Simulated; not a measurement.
**In2Ge2O7: band-structure calculation**

System: In2Ge2O7 (C2/m, 11 atoms in the cell).
Method: DFT, PBE, plane waves, PAW, no spin polarisation.

The structure derives from a Materials Project entry. The geometry comes from this level: r2SCAN. Figures and captions count atoms from 1; the log counts them from 0 in places.

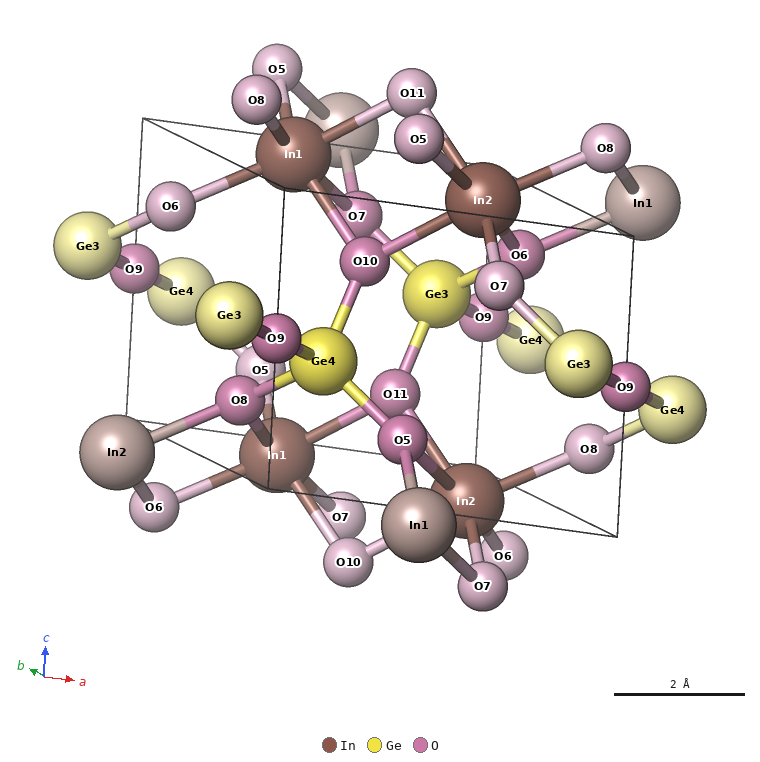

*The structure as given in the input (ball-and-stick view of the cell of the calculation, seen slightly off an axis; neighbours outside the cell are drawn fainter; atoms are numbered from 1 in the order of the input). An atom can appear more than once, as a periodic image.*

Near neighbours in the periodic cell (some may lie outside the picture): In has 6 O at 2.13 to 2.23 Å; Ge has 4 O at 1.73 to 1.76 Å; O has 1 Ge at 1.75 to 1.76 Å and 2 In at 2.13 to 2.23 Å; O has 2 Ge at 1.73 Å.

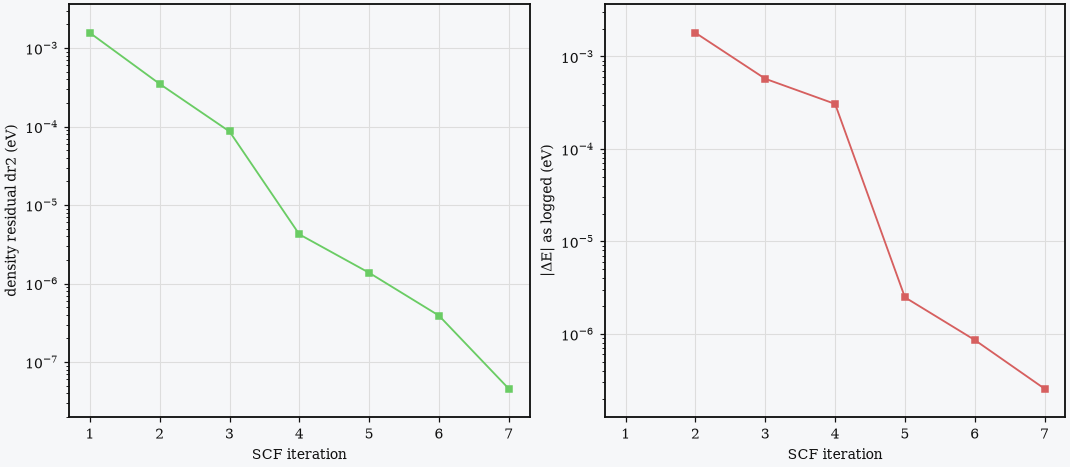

*Convergence of the self-consistent field: density residual dr2 and size of the energy change against the SCF iteration.*

The residual falls at every step.

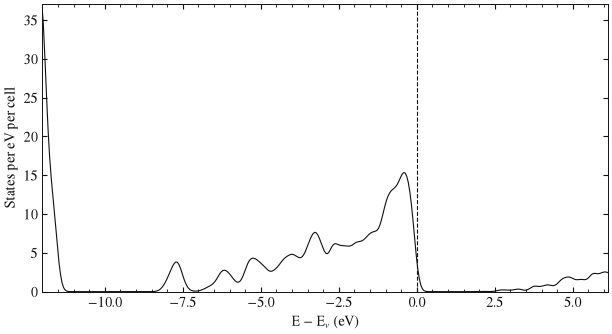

*Density of states (the curve is built from the levels of the k mesh with Gaussians 0.3 eV wide, which also blur the band edges), with energies from the valence-band top.*

There is a gap of 2.13 eV on the k-point mesh. Small ripples come from the finite k-point mesh.

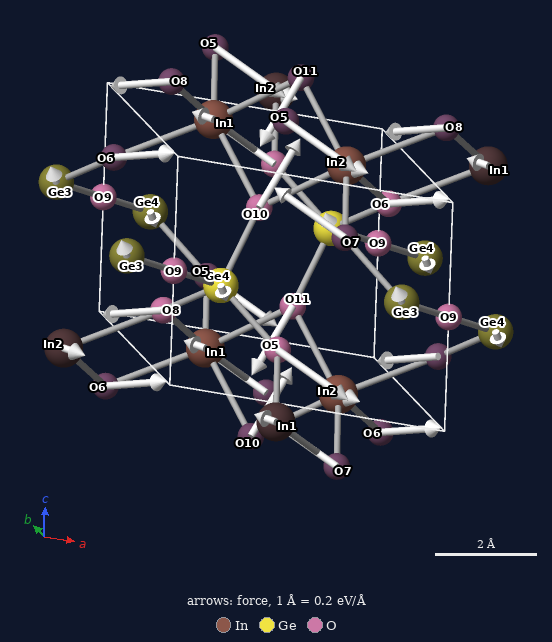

*Forces on the atoms as white arrows (ball-and-stick view of the cell of the calculation, seen slightly off an axis; neighbours outside the cell are drawn fainter; atoms are numbered from 1 in the order of the input).*

The largest act on O5, O6, O7, O8 (0.36 eV/Å); O10, O11 (0.33 eV/Å); In1, In2 (0.11 eV/Å). The geometry is not a stationary point of this energy.

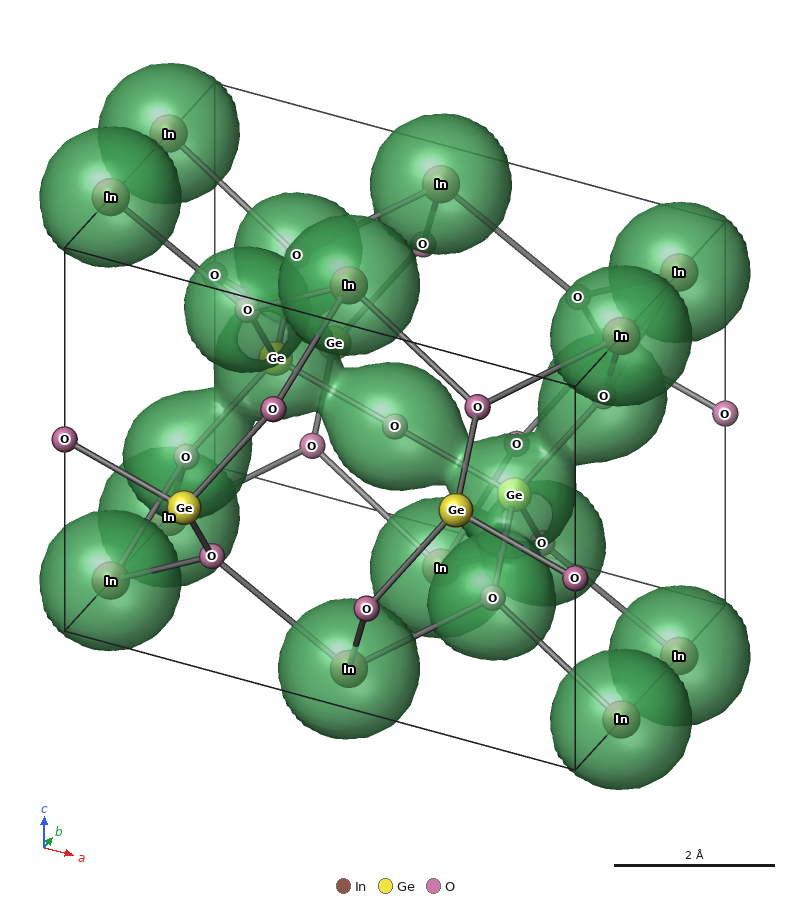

*Isosurface of the valence charge density (pseudo) at 0.8 e/Å³ (green), seen slightly off an axis. Sticks mark near contacts. The outline is the cell set on symmetry axes.*

At this value the density breaks into separate islands; it holds about 75 % of the electrons treated as valence (semicore included). It is pinched off along the In–O (2.13 Å), In–O (2.18 Å) and In–O (2.23 Å) contacts. On the grid the lowest density along these lines, outside the cores, is 1.1 e/Å³ (Ge–O, 1.73 Å), 0.54 e/Å³ (In–O, 2.13 Å), 0.48 e/Å³ (In–O, 2.18 Å) and 0.44 e/Å³ (In–O, 2.23 Å). The fields are those of the smooth PAW valence density.

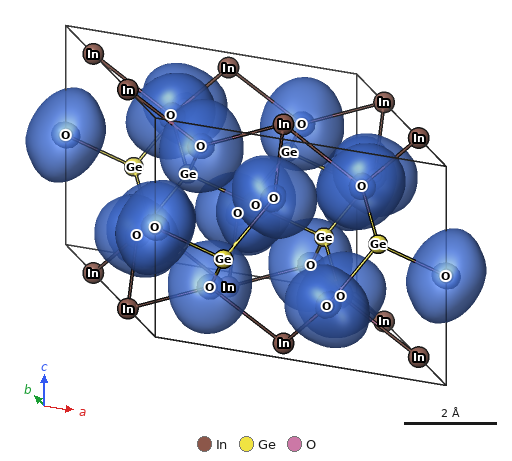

*Isosurface of the ELF at 0.6 (blue), seen slightly off an axis. Core shells and regions of very low density are left out. Sticks mark near contacts. The outline is the cell set on symmetry axes.*

Profiles from the grid: Ge–O (1.73 Å): the ELF is about 0.50 at the midpoint. In–O (2.13 Å): the ELF is about 0.15 at the midpoint.

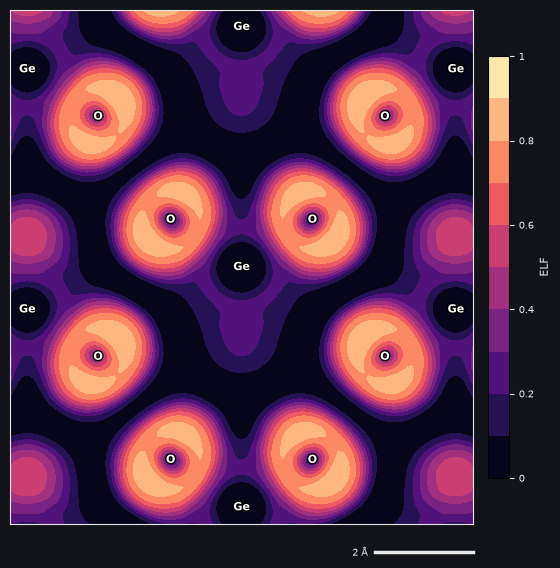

*ELF on the (100) plane of the conventional cell.*

The section cuts through Ge and O sites. Ge–O (1.76 Å): the ELF is about 0.55 at the midpoint.

The input that produced these results follows, with the program's output.

### The input
```yaml
crystal:
  lattice:
    - [3.3504614838, -4.4115341927, -0.0011634193]
    - [3.3504614838, 4.4115341927, -0.0011634193]
    - [-1.0662511487, 0.0, 4.8280170962]
  atoms:
    - { symbol: In, position: [0.30715407, 0.69284593, 0.0] }
    - { symbol: In, position: [0.69284593, 0.30715407, 0.0] }
    - { symbol: Ge, position: [0.7661739812, 0.7661739812, 0.5929513817] }
    - { symbol: Ge, position: [0.2338260188, 0.2338260188, 0.4070486183] }
    - { symbol: O, position: [0.4052901189, 0.0745375475, 0.2116161697] }
    - { symbol: O, position: [0.9254624525, 0.5947098811, 0.7883838303] }
    - { symbol: O, position: [0.5947098811, 0.9254624525, 0.7883838303] }
    - { symbol: O, position: [0.0745375475, 0.4052901189, 0.2116161697] }
    - { symbol: O, position: [0.0, 0.0, 0.5] }
    - { symbol: O, position: [0.4086543127, 0.4086543127, 0.7269450231] }
    - { symbol: O, position: [0.5913456873, 0.5913456873, 0.2730549769] }
kpoints:
  mp_grid: { grid: [6, 6, 6] }
  band_path:
    path:
      - [[0.0, 0.0, 0.0], [-0.5, 0.5, 3.94962617897e-17], [-0.5, 0.5, 0.5], [2.439749651574e-21, 2.887179714171e-21, 0.5], [0.0, 0.0, 0.0]]
      - [[-0.5, -3.699934842583e-17, 0.5], [0.0, 0.0, 0.0], [-0.5, -3.188603958205e-17, -1.933613832575e-17]]
    npoints: 10
hamiltonian:
  xc: pbe
scf:
  occupations: { method: fermi_dirac, width: 0.02 }
  n_extra_bands: 6
output:
  forces: true
  stress: true
  eigenvalues: true
  write_density: true
  write_potential: true
  elf: true
  volumetric_format: npy
```

### Log
```
scf.n_extra_bands = 6 over 48 filled bands (N_el = 96.0): the run solves 54 bands
Engine: dft, x86_64-unknown-linux-gnu
Pseudopotentials: kind: paw
Pseudopotential: In, paw, valence charge 13, recommended cutoff 420 eV (normal), In.paw
Pseudopotential: Ge, paw, valence charge 14, recommended cutoff 420 eV (normal), Ge.paw
Pseudopotential: O, paw, valence charge 6, recommended cutoff 420 eV (normal), O.paw
Functional definition: PBE
  parameter kappa = 0.804
  parameter beta = 0.06672455060314922
  exchange = pbe_x(kappa = kappa, mu = beta*pi^2/3)
  correlation = pbe_c(beta = beta)
Crystal: 11 atoms, lattice volume = 142.712 Å³
Basis set: ecut = 420 eV, 2793 PW (Γ), exchange–correlation on 80×80×72 points (8 copies of the dense FFT grid, shifted against one another)
Bands: 54, of which v1, the nominal top of the filled ones, is band 48 counted from 1 (47 counted from 0)
Symmetry: 4 space group operations
Space group: C2/m (ITA 12), of the structure as read, at distance tolerance 5.2e-5 Å
k-points: 68 of 216
Non-local potential: In, projectors of the file, l = 0: 2, l = 1: 2, l = 2: 2, l = 3: 2
Non-local potential: Ge, projectors of the file, l = 0: 2, l = 1: 2, l = 2: 3, l = 3: 1
Non-local potential: O, projectors of the file, l = 0: 2, l = 1: 2, l = 2: 1
PAW form: soft (Blöchl's): semilocal exchange-correlation on the pseudo side does not see the compensation charge
PAW one-centre angular grid: In, 590 points (default); XC on 64 Gauss nodes
PAW one-centre angular grid: Ge, 590 points (default); XC on 64 Gauss nodes
PAW one-centre angular grid: O, 110 points (default); XC on 64 Gauss nodes
Initial density: superposition of atomic densities (neutral atoms: chi_scale 0, normalization atom), corrected by the library's trained network
Initial wavefunctions: pseudopotential atomic-orbital guess
Functional: x = pbe(κ = 0.804, μ = 0.2195149727645171), c = pbe(β = 0.06672455060314922)
SCF iter   1: F=—  HF=-23757.821803 eV  |F-HF|=—  |Δ(HF+E_count)|=         —  Δρ=1.47e-3  dr2=1.56e-3  ethr=1.77e-3  ⟨swp⟩=6.7  Hψ=14764  notcnv=0
preconditioner: auto → Resta (q_TF=auto, 2.554 Å⁻¹)  ε∞=4.0  [insulator: Δε(μ)=2.128 eV  Ē_g=17.665 eV  σ=0.020 eV  W_gap=1.00  n_scr=38 (ndim 8)  ℏωp=30.5 eV  f_vac=0.109  D(μ)=0.00/eV (n_scr^D=0)  ε∞_Penn≈4.0]
SCF iter   2: F=—  HF=-23757.823607 eV  |F-HF|=—  |Δ(HF+E_count)|=   1.80e-3  Δρ=7.93e-4  dr2=3.49e-4  ethr=1.63e-6  ⟨swp⟩=2.2  Hψ=7847  notcnv=0  defer=78
SCF iter   3: F=—  HF=-23757.824181 eV  |F-HF|=—  |Δ(HF+E_count)|=   5.74e-4  Δρ=3.52e-4  dr2=8.65e-5  ethr=3.64e-7  ⟨swp⟩=2.0  Hψ=4798  notcnv=0  defer=78
SCF iter   4: F=—  HF=-23757.824488 eV  |F-HF|=—  |Δ(HF+E_count)|=   3.07e-4  Δρ=5.95e-5  dr2=4.23e-6  ethr=9.01e-8  ⟨swp⟩=2.1  Hψ=6187  notcnv=0  defer=78
SCF iter   5: F=—  HF=-23757.824491 eV  |F-HF|=—  |Δ(HF+E_count)|=   2.49e-6  Δρ=3.12e-5  dr2=1.37e-6  ethr=4.41e-9  ⟨swp⟩=2.0  Hψ=6800  notcnv=0  defer=78
SCF iter   6: F=—  HF=-23757.824491 eV  |F-HF|=—  |Δ(HF+E_count)|=   8.61e-7  Δρ=1.56e-5  dr2=3.90e-7  ethr=1.43e-9  ⟨swp⟩=2.0  Hψ=6118  notcnv=0  defer=78
SCF iter   7: F=-23757.824492 eV  HF=-23757.824492 eV  |F-HF|=2.26e-8  |Δ(HF+E_count)|=   2.56e-7  Δρ=4.87e-6  dr2=4.57e-8  ethr=1.04e-10  ⟨swp⟩=10.9  Hψ=26090  notcnv=0
SCF 1 converged in 7 iterations: F = -23757.824492 eV  dr2 = 4.57e-8
  greatest PAW one-centre occupation: 0.999 electrons in one spin orbital (limit 2), on the Ge atom at site 3 (counted from 0), in its partial waves of l = 2
NSCF: frozen V_eff on 62 k-points, pencils in batches of 32, up to order 240
SCF converged after 7 iterations
Free energy (F): -23757.824492 eV
Harris-Foulkes:  -23757.824492 eV  (|F-HF|=2.26e-8)
Internal energy: -23757.824492 eV  (E = F + TS)
E sigma→0 (E₀):  -23757.824492 eV
Fermi energy:    7.595040 eV
--- Per-component energies (eV) ---
  E_band       = -421.265719
  E_kinetic    = 1945.973636
  E_local      = -10066.446792  (includes V_loc(G=0)·N_el)
  E_nonlocal   = 1933.335047
  E_hartree    = 4136.375936
  E_xc         = -1091.802772
  E_vxc        = -980.120987  (∫ρ·V_xc dr)
  E_paw        = -13485.196782  (= ΣΔE_a)
  E_vpaw       = -1526.763243  (= ΣTr[D̂ρ^β])
  E_aug_tail   = 0.017738  (compensation charges beyond the density's cutoff)
  E_ewald      = -7130.080503
  E_smearing   = -0.000000  (= −TS)
  E_closure    = -0.000000  (closes the sum)
  Σ components = -23757.824492   (vs F -23757.824492, Δ=0.00e0)
--- Forces (eV/Å), atoms counted from 1 ---
  atom   1  In     0.00000000     0.11151643     0.00000000
  atom   2  In    -0.00000000    -0.11151643    -0.00000000
  atom   3  Ge    -0.05726692    -0.00000000     0.07062467
  atom   4  Ge     0.05726692     0.00000000    -0.07062467
  atom   5  O      0.06498235    -0.33712595    -0.11959836
  atom   6  O     -0.06498235    -0.33712595     0.11959836
  atom   7  O     -0.06498235     0.33712595     0.11959836
  atom   8  O      0.06498235     0.33712595    -0.11959836
  atom   9  O      0.00000000     0.00000000     0.00000000
  atom  10  O      0.19491688    -0.00000000     0.27042940
  atom  11  O     -0.19491688     0.00000000    -0.27042940
  max |Σ_I F_I| component: 5.55e-17 eV/Å
--- Stress (GPa, compression-positive) ---
        6.529257       0.000000       0.152754
        0.000000       6.807897      -0.000000
        0.152755      -0.000000       6.480536
  P = ⅓ Tr σ = 6.6059 GPa (66.059 kbar)
--- Band table (eV; the first three rows and the last of 68) ---
  k-point 0: bands = ["-16.8013", "-16.6483", "-16.6255", "-16.6212", "-16.6189", "-16.6168", "-16.4064", "-16.3932", "-16.3797", "-16.3738", "-12.1198", "-10.7688", "-10.2480", "-10.2185", "-10.0954", "-9.9894", "-9.9560", "-5.6877", "-5.5974", "-5.5727", "-5.4964", "-5.4825", "-5.4764", "-5.4726", "-5.4454", "-5.3872", "-5.1477", "-0.8531", "-0.5393", "1.1893", "2.2783", "2.3066", "2.5616", "3.4576", "3.5185", "3.7395", "4.2047", "4.5177", "4.8990", "4.9060", "5.4030", "5.6168", "5.6304", "5.9974", "6.0001", "6.0911", "6.1435", "6.5160", "8.6501", "13.0874", "14.0104", "14.0775", "14.4791", "14.7557"]
  k-point 1: bands = ["-16.8011", "-16.6486", "-16.6254", "-16.6217", "-16.6185", "-16.6178", "-16.4064", "-16.3932", "-16.3796", "-16.3736", "-12.0527", "-10.8010", "-10.2676", "-10.2354", "-10.1958", "-10.0048", "-9.8707", "-5.6789", "-5.6041", "-5.5705", "-5.5585", "-5.4951", "-5.4730", "-5.4717", "-5.4449", "-5.2887", "-5.1411", "-0.9996", "-0.2583", "1.2293", "2.0802", "2.2169", "2.7033", "3.2566", "3.3718", "3.9459", "4.0139", "4.6686", "4.7162", "5.0593", "5.4948", "5.6047", "5.6995", "5.7515", "6.0307", "6.1289", "6.1704", "6.4717", "9.2262", "13.1175", "13.4394", "14.1011", "14.5113", "14.8695"]
  k-point 2: bands = ["-16.8007", "-16.6492", "-16.6252", "-16.6224", "-16.6196", "-16.6180", "-16.4062", "-16.3933", "-16.3792", "-16.3734", "-11.8851", "-10.9101", "-10.4684", "-10.2036", "-10.1753", "-10.0423", "-9.8051", "-5.6859", "-5.6310", "-5.5763", "-5.5674", "-5.4880", "-5.4860", "-5.4674", "-5.4441", "-5.1712", "-5.1279", "-1.2260", "0.4050", "1.3608", "1.8740", "1.9828", "2.3738", "3.1216", "3.2440", "3.8397", "3.9892", "4.6146", "4.6724", "5.2969", "5.4450", "5.6564", "5.6787", "5.8162", "6.0390", "6.2293", "6.3103", "6.4301", "10.2766", "12.6392", "13.2380", "13.6980", "14.8161", "15.1950"]
  k-point 67: bands = ["-16.8002", "-16.6505", "-16.6243", "-16.6238", "-16.6202", "-16.6186", "-16.4057", "-16.3936", "-16.3792", "-16.3729", "-11.8034", "-10.9356", "-10.3474", "-10.3415", "-10.0739", "-9.9834", "-9.9545", "-5.6674", "-5.6662", "-5.6471", "-5.6283", "-5.5482", "-5.4427", "-5.4397", "-5.3504", "-5.3350", "-5.2933", "-1.0338", "0.7023", "0.9083", "1.1895", "3.1581", "3.2413", "3.3100", "3.4993", "3.9135", "4.2041", "4.2163", "4.6284", "4.7749", "5.1969", "5.5757", "5.6632", "5.6808", "5.7330", "6.1130", "6.3057", "6.3902", "11.3503", "11.7813", "12.4398", "14.8665", "14.9071", "14.9641"]
```

### File v_z.tsv
```
# z_ang	v_es[eV]	v_tot[eV]
# format = dft-planar-average/11
# xc	pbe
# density_cutoff_ev	1680
# datasets	In=:simpson_from_first_knot:soft	Ge=:simpson_from_first_knot:soft	O=:simpson_from_first_knot:soft
# lattice	3.350461484	-4.411534193	-0.001163419
# lattice	3.350461484	4.411534193	-0.001163419
# lattice	-1.066251149	0.000000000	4.828017096
# sites	11
# site	49	3.350461484	1.701492828	-0.001163419
# site	49	3.350461484	-1.701492828	-0.001163419
# site	32	4.501837736	0.000000000	2.860996645
# site	32	1.132834083	0.000000000	1.964693613
# site	8	1.382008131	-1.459126278	1.021128244
# site	8	4.252663688	-1.459126278	3.804562013
# site	8	4.252663688	1.459126278	3.804562013
# site	8	1.382008131	1.459126278	1.021128244
# site	8	-0.533125574	0.000000000	2.414008548
# site	8	1.963255104	0.000000000	3.508752127
# site	8	3.671416715	0.000000000	1.316938131
0.000000	2.652963e0	-7.919610e0
0.137343	2.761397e0	-7.805357e0
0.274686	3.134781e0	-7.426175e0
0.412030	3.384680e0	-7.189735e0
0.549373	3.491345e0	-7.097064e0
0.686716	3.625967e0	-6.970144e0
0.824059	3.651674e0	-6.991231e0
0.961402	3.678285e0	-7.043087e0
1.098745	3.708083e0	-7.062829e0
1.236089	3.853462e0	-6.882960e0
1.373432	4.305097e0	-6.302430e0
1.510775	5.024181e0	-5.370956e0
1.648118	5.934800e0	-4.168633e0
1.785461	6.472949e0	-3.314644e0
1.922804	6.285841e0	-3.211338e0
2.060148	5.793339e0	-3.459724e0
2.197491	5.064134e0	-3.988981e0
2.334834	4.478077e0	-4.424926e0
2.472177	4.270197e0	-4.576095e0
2.609520	4.478077e0	-4.424926e0
2.746864	5.064134e0	-3.988981e0
2.884207	5.793339e0	-3.459724e0
3.021550	6.285841e0	-3.211338e0
3.158893	6.472949e0	-3.314644e0
3.296236	5.934800e0	-4.168633e0
3.433579	5.024181e0	-5.370956e0
3.570923	4.305097e0	-6.302430e0
3.708266	3.853462e0	-6.882960e0
3.845609	3.708083e0	-7.062829e0
3.982952	3.678285e0	-7.043087e0
4.120295	3.651674e0	-6.991231e0
4.257639	3.625967e0	-6.970144e0
4.394982	3.491345e0	-7.097064e0
4.532325	3.384680e0	-7.189735e0
4.669668	3.134781e0	-7.426175e0
4.807011	2.761397e0	-7.805357e0
```

### Summary

```json
{"quantity": "outcome", "value": "converged"}
{"quantity": "space group (tolerance 0.01 Å)", "value": "C2/m (12)"}
{"quantity": "electrons treated", "value": "96"}
{"quantity": "free energy", "value": "−23757.8245 eV"}
{"quantity": "Fermi energy", "value": "7.595 eV"}
{"quantity": "gap on the k-point mesh", "value": "2.13 eV"}
{"quantity": "pressure", "value": "6.61 GPa"}
{"quantity": "largest force (length of the vector)", "value": "0.364 eV/Å"}
{"quantity": "hardware", "value": "1 × NVIDIA H100 80GB HBM3, 2 threads of AMD EPYC (Zen 3), 264 GiB of memory available, shared host"}
{"quantity": "wall time", "value": "8.4 s (CPU time 13 s)"}
{"quantity": "peak memory", "value": "1.3 GiB"}
```

### Notes

The cell is under a pressure of 6.6 GPa at this level, so it is not at its volume of zero pressure.
